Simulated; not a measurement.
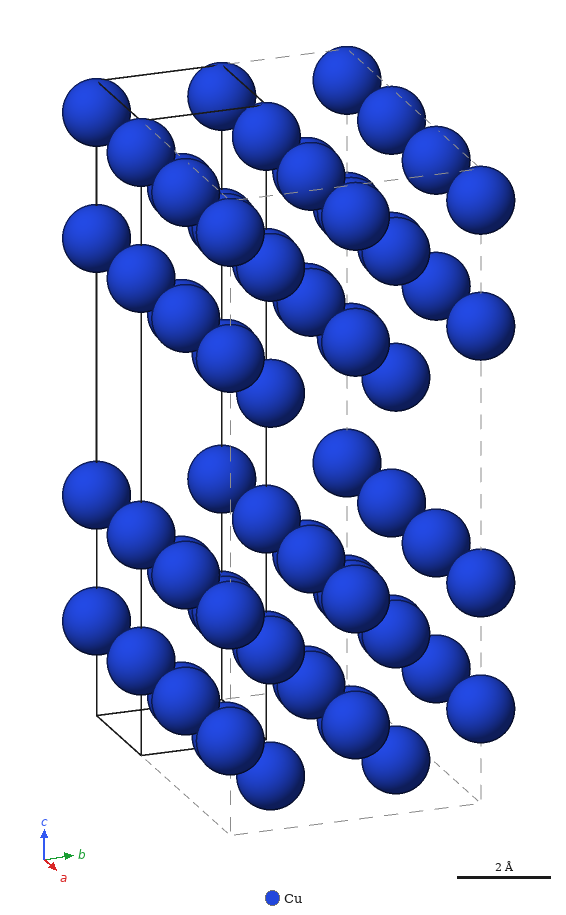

View from a general direction, drawn as a spheres-only model. The drawing covers 3×2×1 cells, and the solid lines enclose one conventional unit cell.

Cu, space group Pmmn (No. 59), a = 2.72 Å, b = 2.89 Å, c = 14.56 Å, α = 90.00°, β = 90.00°, γ = 90.00°.

Setup: unnamed code, DFT PBEsol, scalar-relativistic, plane waves, PAW; a kinetic-energy cutoff of 420 eV, k-points about 0.11 Å⁻¹ apart, Gaussian smearing of 0.15 eV, no spin polarisation.

### Is the electronic structure metallic or gapped?

No gap: in this calculation bands cross the Fermi level.

### What is the computed pressure?

The computed pressure is -3.2 GPa (stretched: it would shrink). The stress isn't hydrostatic: its largest component is 4.3 GPa in size.

Starting structure: a structure listed in the Materials Project. The crystal was then opened or pressed together across a cut. A calculation with the program used it as input.

The PBEsol single point behind this (8 atoms in its input) needed 2 min (wall time) on 2 threads of Intel Xeon Platinum 8259CL (Skylake/Cascade Lake), with a peak memory of 2.4 GiB. The host was shared, so the time is rough. The program was a development build.
